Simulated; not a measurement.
Band-structure calculation, with input and output: Tl₃VSe₄ (part 2 of 2)

Tl₃VSe₄ (I-43m, 8 atoms in the cell); DFT, PBE with spin-orbit coupling, plane waves, PAW; cutoff 420 eV, 6×6×6 k-mesh, fixed occupations. The structure derives from a Materials Project entry. The geometry comes from this level: r2scan-rvv10.

Geometry of the input (Å; fractional positions):
```
-3.8646  3.8646  3.8646
3.8646  -3.8646  3.8646
3.8646  3.8646  -3.8646
V  0.0000  0.0000  0.0000
Tl 0.5000  0.5000  0.0000
Tl 0.5000  0.0000  0.5000
Tl -0.0000  0.5000  0.5000
Se 0.6593  0.6593  0.6593
Se 0.3407  0.0000  0.0000
Se 0.0000  0.3407  -0.0000
Se -0.0000  -0.0000  0.3407
```

### Output, continued
```
  k-point 0: bands = ["-57.1139", "-57.1139", "-40.2421", "-40.2421", "-40.2421", "-40.2421", "-40.2420", "-40.2420", "-40.2420", "-40.2420", "-40.2272", "-40.2272", "-40.2272", "-40.2272", "-40.2263", "-40.2263", "-40.2251", "-40.2251", "-39.3528", "-39.3528", "-39.3527", "-39.3527", "-39.3527", "-39.3527", "-39.3527", "-39.3527", "-39.3362", "-39.3362", "-39.3356", "-39.3356", "-39.3356", "-39.3356", "-39.3351", "-39.3351", "-39.3351", "-39.3351", "-39.3345", "-39.3345", "-39.3345", "-39.3345", "-39.3323", "-39.3323", "-31.5372", "-31.5372", "-30.7115", "-30.7115", "-30.7115", "-30.7115", "-5.5762", "-5.5762", "-5.0003", "-5.0003", "-4.9590", "-4.9590", "-4.9590", "-4.9590", "-4.7056", "-4.7056", "-4.7056", "-4.7056", "-4.6260", "-4.6260", "-4.4116", "-4.4116", "-4.4116", "-4.4116", "-4.3797", "-4.3797", "-2.5645", "-2.5645", "-2.5645", "-2.5645", "-2.4827", "-2.4827", "-2.4594", "-2.4594", "-2.4594", "-2.4594", "-2.4275", "-2.4275", "-2.4146", "-2.4146", "-2.4146", "-2.4146", "-2.3677", "-2.3677", "2.0299", "2.0299", "2.3007", "2.3007", "2.3007", "2.3007", "4.1497", "4.1497", "4.1497", "4.1497", "4.1683", "4.1683", "4.5944", "4.5944", "4.6403", "4.6403", "4.6403", "4.6403", "4.8242", "4.8242", "5.0401", "5.0401", "5.2317", "5.2317", "5.2317", "5.2317", "6.0227", "6.0227", "6.0227", "6.0227", "8.8269", "8.8269", "8.9365", "8.9365", "8.9365", "8.9365", "9.0855", "9.0855", "9.0855", "9.0855", "10.6179", "10.6179"]
  k-point 1: bands = ["-57.1138", "-57.1138", "-40.2421", "-40.2421", "-40.2421", "-40.2421", "-40.2420", "-40.2420", "-40.2420", "-40.2420", "-40.2272", "-40.2272", "-40.2272", "-40.2272", "-40.2263", "-40.2263", "-40.2251", "-40.2251", "-39.3528", "-39.3528", "-39.3527", "-39.3527", "-39.3527", "-39.3527", "-39.3527", "-39.3527", "-39.3362", "-39.3362", "-39.3356", "-39.3356", "-39.3356", "-39.3356", "-39.3351", "-39.3351", "-39.3351", "-39.3351", "-39.3345", "-39.3345", "-39.3345", "-39.3345", "-39.3323", "-39.3323", "-31.5372", "-31.5372", "-30.7115", "-30.7115", "-30.7115", "-30.7115", "-5.5258", "-5.5246", "-5.0222", "-4.9998", "-4.9952", "-4.9711", "-4.9496", "-4.8851", "-4.7045", "-4.7024", "-4.7023", "-4.7019", "-4.6309", "-4.6283", "-4.5293", "-4.4596", "-4.4195", "-4.3934", "-4.3929", "-4.3241", "-2.5636", "-2.5617", "-2.5581", "-2.5562", "-2.4953", "-2.4851", "-2.4837", "-2.4712", "-2.4669", "-2.4546", "-2.4346", "-2.4340", "-2.4330", "-2.4149", "-2.4038", "-2.3909", "-2.3688", "-2.3656", "1.8659", "1.8665", "2.0780", "2.0904", "2.2579", "2.2724", "4.0080", "4.0110", "4.0681", "4.0757", "4.3545", "4.3723", "4.5634", "4.5667", "4.8239", "4.8834", "4.9498", "4.9805", "5.0507", "5.0835", "5.1368", "5.1812", "5.2338", "5.2696", "5.3424", "5.3513", "6.0384", "6.0630", "6.0800", "6.0988", "8.5840", "8.5910", "8.7717", "8.7768", "8.9990", "9.0390", "9.1675", "9.1748", "9.2929", "9.3091", "10.1805", "10.3065"]
  k-point 2: bands = ["-57.1138", "-57.1138", "-40.2421", "-40.2421", "-40.2421", "-40.2421", "-40.2420", "-40.2420", "-40.2420", "-40.2420", "-40.2272", "-40.2272", "-40.2272", "-40.2272", "-40.2263", "-40.2263", "-40.2251", "-40.2251", "-39.3528", "-39.3528", "-39.3527", "-39.3527", "-39.3527", "-39.3527", "-39.3527", "-39.3527", "-39.3362", "-39.3362", "-39.3356", "-39.3356", "-39.3356", "-39.3356", "-39.3351", "-39.3351", "-39.3351", "-39.3351", "-39.3345", "-39.3345", "-39.3345", "-39.3345", "-39.3323", "-39.3323", "-31.5372", "-31.5372", "-30.7115", "-30.7115", "-30.7115", "-30.7115", "-5.4048", "-5.3965", "-5.0707", "-4.9973", "-4.9926", "-4.9726", "-4.9563", "-4.8619", "-4.7008", "-4.6940", "-4.6919", "-4.6833", "-4.6501", "-4.6332", "-4.6122", "-4.5107", "-4.4909", "-4.4194", "-4.4013", "-4.3127", "-2.5604", "-2.5575", "-2.5377", "-2.5369", "-2.5192", "-2.4937", "-2.4922", "-2.4799", "-2.4761", "-2.4665", "-2.4580", "-2.4546", "-2.4358", "-2.4090", "-2.4053", "-2.3969", "-2.3673", "-2.3586", "1.5950", "1.5955", "1.7730", "1.7813", "2.1863", "2.1986", "3.9006", "3.9094", "3.9921", "3.9962", "4.5000", "4.5266", "4.7532", "4.7602", "4.7982", "4.8547", "5.0852", "5.1343", "5.2753", "5.3112", "5.4592", "5.5222", "5.5647", "5.6453", "5.9534", "5.9972", "6.1915", "6.2765", "6.3074", "6.4024", "8.3008", "8.3104", "8.5223", "8.5740", "8.7572", "8.8401", "9.1679", "9.2052", "9.5032", "9.5112", "9.8932", "9.9704"]
  k-point 15: bands = ["-57.1139", "-57.1139", "-40.2421", "-40.2421", "-40.2421", "-40.2421", "-40.2420", "-40.2420", "-40.2420", "-40.2420", "-40.2272", "-40.2272", "-40.2272", "-40.2272", "-40.2263", "-40.2263", "-40.2251", "-40.2251", "-39.3528", "-39.3528", "-39.3527", "-39.3527", "-39.3527", "-39.3527", "-39.3527", "-39.3527", "-39.3362", "-39.3362", "-39.3356", "-39.3356", "-39.3356", "-39.3356", "-39.3351", "-39.3351", "-39.3351", "-39.3351", "-39.3345", "-39.3345", "-39.3345", "-39.3345", "-39.3324", "-39.3324", "-31.5372", "-31.5372", "-30.7114", "-30.7114", "-30.7114", "-30.7114", "-5.2361", "-5.2361", "-4.9606", "-4.9606", "-4.9606", "-4.9606", "-4.9465", "-4.9465", "-4.6849", "-4.6849", "-4.6849", "-4.6849", "-4.6161", "-4.6161", "-4.5370", "-4.5370", "-4.5370", "-4.5370", "-4.5111", "-4.5111", "-2.5958", "-2.5958", "-2.5192", "-2.5192", "-2.5192", "-2.5192", "-2.5061", "-2.5061", "-2.4736", "-2.4736", "-2.4736", "-2.4736", "-2.4128", "-2.4128", "-2.4128", "-2.4128", "-2.3624", "-2.3624", "0.8884", "0.8884", "0.8884", "0.8884", "3.3809", "3.3809", "4.1760", "4.1760", "4.3169", "4.3169", "4.3169", "4.3169", "4.3212", "4.3212", "5.1795", "5.1795", "5.1795", "5.1795", "5.1808", "5.1808", "6.3199", "6.3199", "6.3199", "6.3199", "6.4913", "6.4913", "6.6762", "6.6762", "6.6762", "6.6762", "8.2761", "8.2761", "8.6883", "8.6883", "8.6883", "8.6883", "9.1471", "9.1471", "9.1471", "9.1471", "9.4125", "9.4125"]
```

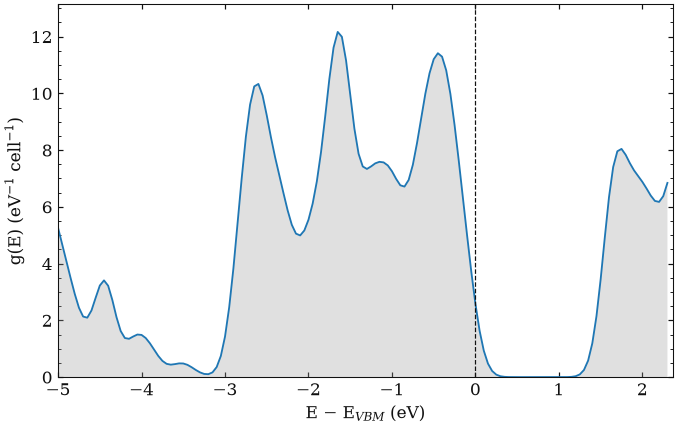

Fig. 1: Density of states (the curve is built from the levels of the k mesh with Gaussians 0.3 eV wide, which also blur the band edges), with energies from the valence-band top. There is a gap of 1.52 eV on the k-point mesh. The curves stop near 2.3 eV above the Fermi level, where the computed bands end. Small ripples come from the finite k-point mesh.

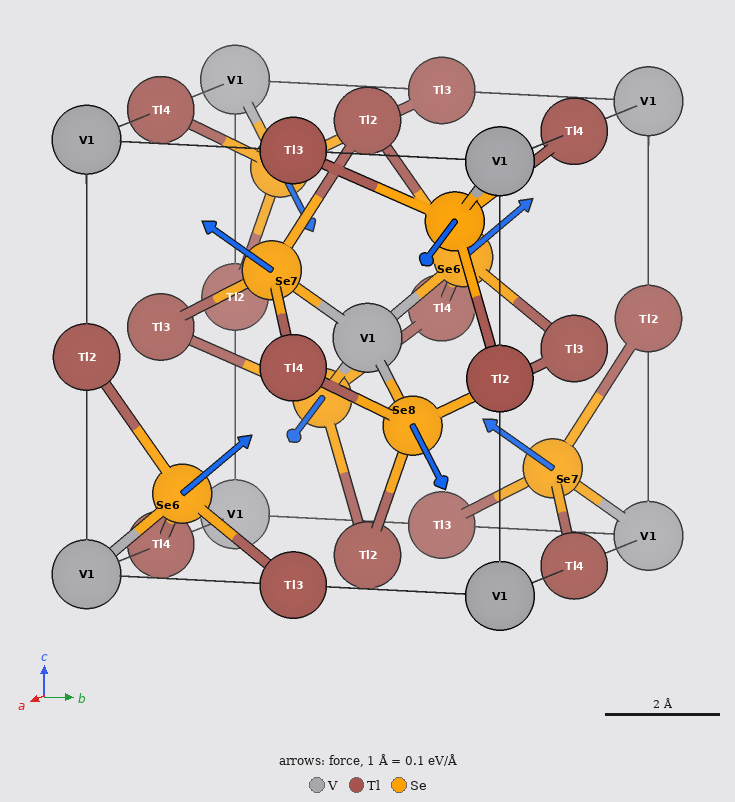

Fig. 2: Forces on the atoms as blue arrows (ball-and-stick view of the cell 2 times as large as that of the calculation, set on its symmetry axes, seen slightly off an axis; atoms are numbered from 1 in the order of the input). The largest act on all 4 Se atoms (0.17 eV/Å). The geometry is not a stationary point of this energy.

### Summary

- outcome: converged
- space group (tolerance 0.01 Å): I-43m (217)
- electrons treated: 116
- free energy: −59233.4043 eV
- Fermi energy: 6.676 eV
- gap on the k-point mesh: 1.52 eV
- net moment of the cell: 0.00 μB
- integrated absolute moment: 0.00 μB
- pressure: 1.76 GPa
- largest force (length of the vector): 0.168 eV/Å
- hardware: 4 threads of Arm Neoverse V1, 24 GiB of memory available, shared host
- wall time: 94 s (CPU time 6.1 min)
- peak memory: 2.7 GiB

### Notes

Semilocal DFT without U tends to delocalise the d electrons of such compounds and to underestimate the gap.
